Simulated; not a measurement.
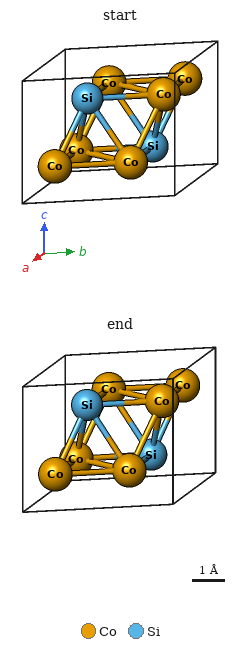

The structure of solid Co3Si (set up in P6_3/mmc) before (top) and after (bottom) a relaxation, at one scale.

A ball-and-stick model of the cell of the calculation, seen slightly off an axis.

The calculation used DFT r2SCAN, scalar-relativistic, plane waves, PAW. Settings: plane-wave cutoff 500 eV; k-point mesh 12 × 12 × 10; occupations gaussian; smearing width 0.1 eV; collinear spin; cell and atoms relaxed; force threshold 0.005 eV/Å; at most 80 steps.

> What changed between the two?

The run was cut off at its time limit before it had confirmed the relaxation, so the last structure need not be the relaxed one. Over 2 geometry steps the energy falls by 8.7 meV per atom. The largest force component goes from 0.29 to 0.033 eV/Å. Pressure: −1.54 GPa at the start and 0.11 GPa at the end. The largest moves relative to the cell, 0.013 Å, are those of Co atoms. Si stays in place. Cell: a = b 4.976 → 4.902 Å (−1.5 %), c 3.973 → 4.068 Å (+2.4 %). Volume −0.6 %. Some distances before and after: Co–Co 2.476 → 2.416 Å, Co–Si 2.488 → 2.451 Å, Co–Co 2.456 → 2.489 Å, Co–Si 2.447 → 2.466 Å. The space group stays P6_3/mmc (No. 194). Cost: 14 min on 2 threads of Intel(R) Xeon(R) Processor @ 2.50GHz (Skylake/Cascade Lake) (shared host), peak memory 1.5 GiB.
